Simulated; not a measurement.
A series of calculations on Ti3AlN

## 1. Vibrations

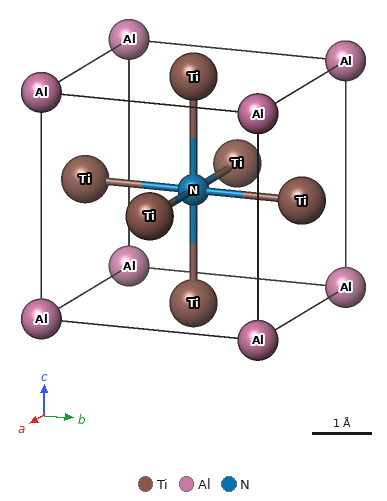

Normal modes of a crystal of Ti3AlN relaxed at 15 GPa, at the zone centre. A ball-and-stick model of the cell of the calculation, seen slightly off an axis. Only the shorter bonds are drawn.

The calculation used an electronic-structure code, DFT PBE, scalar-relativistic, plane waves, PAW. (plane-wave cutoff 420 eV; k-point mesh 10 × 10 × 10; occupations fermi dirac; smearing width 0.15 eV; target pressure 15 GPa; no spin polarisation)

The frequencies depend somewhat on the k-mesh and the smearing.

**List the optical modes.**

The calculation's cell holds 5 atoms, so there are 12 optical modes, in 4 levels. The optical modes span 3T₁u + T₂u. No level is unstable.

| level | symmetry | frequency (cm⁻¹) | activity |
| --- | --- | --- | --- |
| 1 | T₁u | 211 | infrared-active |
| 2 | T₂u | 276 | silent |
| 3 | T₁u | 300 | infrared-active |
| 4 | T₁u | 721 | infrared-active |

The crystal is a metal, so free carriers screen the infrared response.

The displacement patterns (one member of each degenerate set):

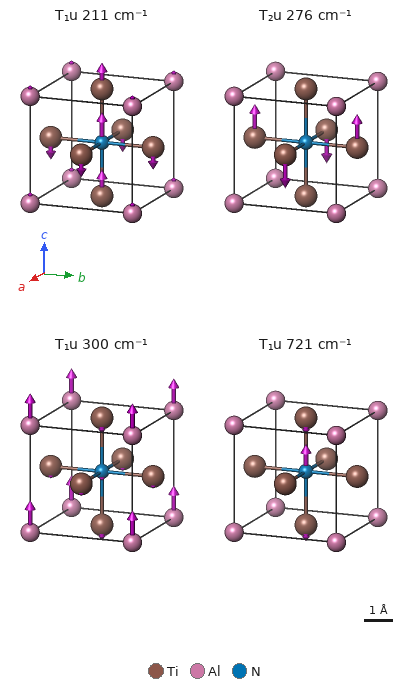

## 2. Vibrations

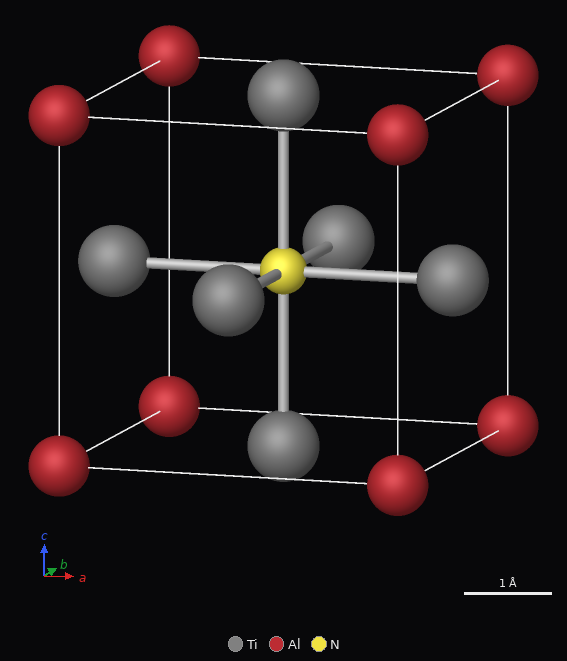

Normal modes of a crystal of Ti3AlN at 0.98 times its rest volume, space group Pm-3m (No. 221), at the zone centre. Style: ball-and-stick. Shown: the cell of the calculation, slightly off an axis. Only the shorter bonds are drawn.

Theory: DFT PBE, scalar-relativistic, plane waves, PAW. Settings: plane-wave cutoff 420 eV; k-point mesh 10 × 10 × 10; occupations fermi dirac; smearing width 0.15 eV; no spin polarisation.

The frequencies depend somewhat on the k-mesh and the smearing.

List the optical modes.

The calculation's cell holds 5 atoms, so there are 12 optical modes, in 4 levels. The optical modes span 3T₁u + T₂u. No level is unstable.

```tsv
level	symmetry	frequency (cm⁻¹)	activity
1	T₁u	201	infrared-active
2	T₂u	258	silent
3	T₁u	275	infrared-active
4	T₁u	651	infrared-active
```

The crystal is a metal, so free carriers screen the infrared response.

The displacement patterns (one member of each degenerate set):

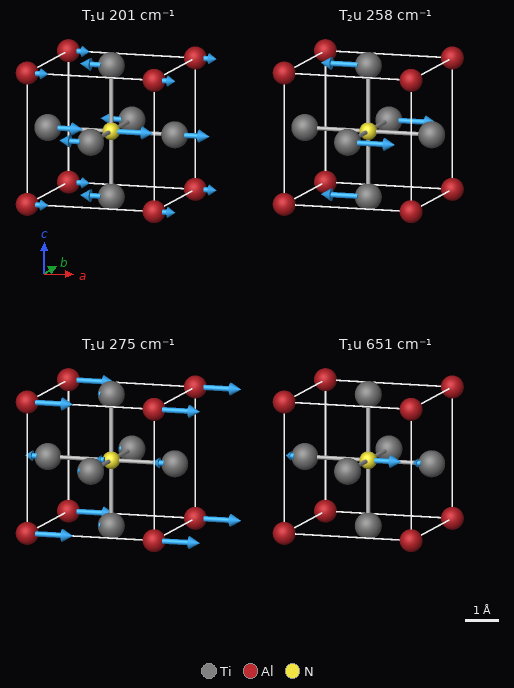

## 3. One mode

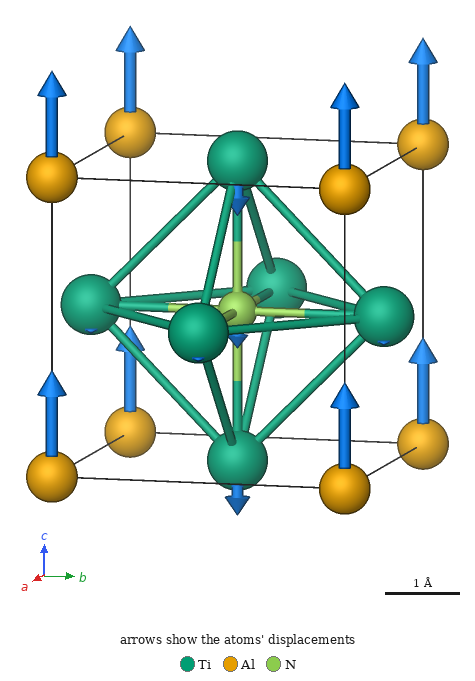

One vibrational mode of crystalline Ti3AlN at the zone centre. The blue arrows are the displacements of the atoms (eigenvector over the root of the mass), of arbitrary overall length and sign. A ball-and-stick model of the cell of the calculation, seen slightly off an axis.

The calculation used DFT PBE, scalar-relativistic, plane waves, PAW.

The input:
```yaml
crystal:
  lattice:
    - [4.130889354, 0.0, 0.0]
    - [0.0, 4.130889354, 0.0]
    - [0.0, 0.0, 4.130889354]
  atoms:
    - { symbol: Ti, position: [0.5, 0.0, 0.5] }
    - { symbol: Ti, position: [0.5, 0.5, 0.0] }
    - { symbol: Ti, position: [0.0, 0.5, 0.5] }
    - { symbol: Al, position: [0.0, 0.0, 0.0] }
    - { symbol: "N", position: [0.5, 0.5, 0.5] }
basis:
  ecutwfc: 420
kpoints:
  mp_grid: { grid: [10, 10, 10] }
hamiltonian:
  xc: pbe
scf:
  occupations: { method: fermi_dirac, width: 0.15 }
output:
  eigenvalues: true
phonons:
  method: dfpt
  eigenvectors: true
```

Run as
```bash
dft run input.yaml --threads 2 --pin off --max-ram 7168MiB --backend cpu --events-out ev --progress --plain --runs-dir out
```

The frequencies depend somewhat on the k-mesh and the smearing.

### Describe the mode and give its frequency.

This is the T₁u mode (triply degenerate; one member of the set is drawn) at 267 cm⁻¹, optical level 3 of 4, counted from below, infrared-active by symmetry. All motion is along c; the kinetic energy is shared as Al 78 %, Ti 19 %, N 3 %. The crystal is a metal, so free carriers screen the infrared response.

## 4. Softest mode

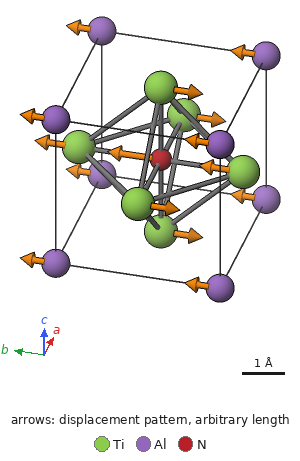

The lowest optical mode of a crystal of Ti₃AlN at 1.02 times its rest volume, space group Pm-3m (No. 221), at the zone centre. Displacements are drawn as orange arrows; their common scale and sign are arbitrary. A ball-and-stick model of the cell of the calculation, seen from a free direction.

Computed with an electronic-structure code, DFT PBE, scalar-relativistic, plane waves, PAW.

The input:
```yaml
crystal:
  lattice:
    - [4.1582470344, 0.0, 0.0]
    - [0.0, 4.1582470344, 0.0]
    - [0.0, 0.0, 4.1582470344]
  atoms:
    - { symbol: Ti, position: [0.5, 0.0, 0.5] }
    - { symbol: Ti, position: [0.5, 0.5, 0.0] }
    - { symbol: Ti, position: [0.0, 0.5, 0.5] }
    - { symbol: Al, position: [0.0, 0.0, 0.0] }
    - { symbol: "N", position: [0.5, 0.5, 0.5] }
basis:
  ecutwfc: 420
kpoints:
  mp_grid: { grid: [10, 10, 10] }
hamiltonian:
  xc: pbe
scf:
  occupations: { method: fermi_dirac, width: 0.15 }
output:
  eigenvalues: true
phonons:
  method: dfpt
  eigenvectors: true
```

Run as
```bash
dft run input.yaml --threads 2 --pin off --max-ram 7168MiB --backend cpu --events-out ev --progress --plain --runs-dir out
```

The frequencies depend somewhat on the k-mesh and the smearing.

### Is this crystal at a minimum with respect to the drawn distortion?

Yes: this softest mode has a real frequency, and so have all others here. That speaks for this wave vector alone: the rest of the zone wasn't checked in this run. This is the T₁u mode (triply degenerate; one member of the set is drawn) at 5.77 THz, the lowest optical level, infrared-active by symmetry. All motion is along b; the kinetic energy is shared as Ti 74 %, N 16 %, Al 10 %. The crystal is a metal, so free carriers screen the infrared response.

Run times: 4 timed runs behind this (PBE phonon) needed 53 to 57 s of wall time each, on 2 threads of Intel Xeon 6975P-C (Granite Rapids). The hosts were shared, so the times are rough. The program was a development build.
